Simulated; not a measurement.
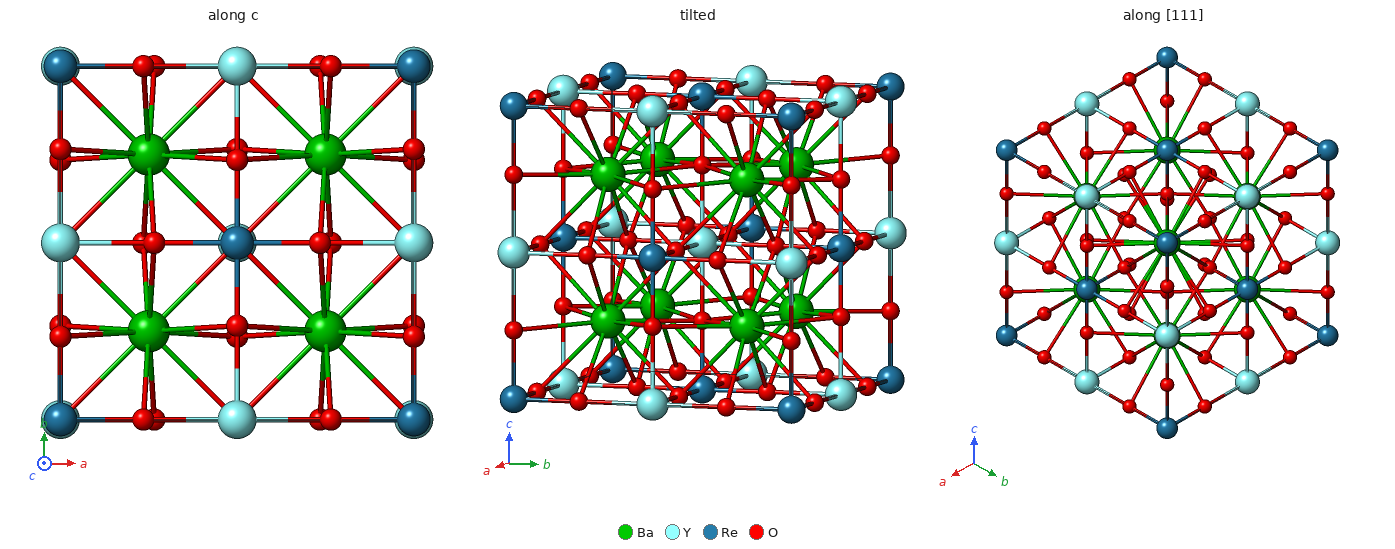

A ball-and-stick rendering, viewed along the c axis, slightly off an axis and along [111]. The conventional unit cell is outlined; an atom on or near a face, edge or corner is repeated at each equivalent position.

The lattice constants are a = 8.42 Å, b = 8.42 Å, c = 8.42 Å, α = 90.00°, β = 90.00°, γ = 90.00°.

The composition is Ba2YReO6.

Q: State the lattice type.

A: Face-centred cubic.

Q: What is the name of this structure type?

A: Double perovskite (elpasolite, K₂NaAlF₆ type).

Q: What is the coordination of Ba?

A: Twelve O in a cuboctahedral arrangement at about 3.0 Å.

Q: Describe the connectivity.

A: The bonds build a three-dimensional framework.

Its origin is a structure as deposited in the Crystallography Open Database. The geometry comes from a coarse first relaxation with DFT PBE, scalar-relativistic, plane waves, PAW.

The PBE cell relaxation behind this (10 atoms in its input) took 65 s on one thread of Arm Neoverse V1, with a peak memory of 0.51 GiB. The host was shared with other jobs. The program was a development build.
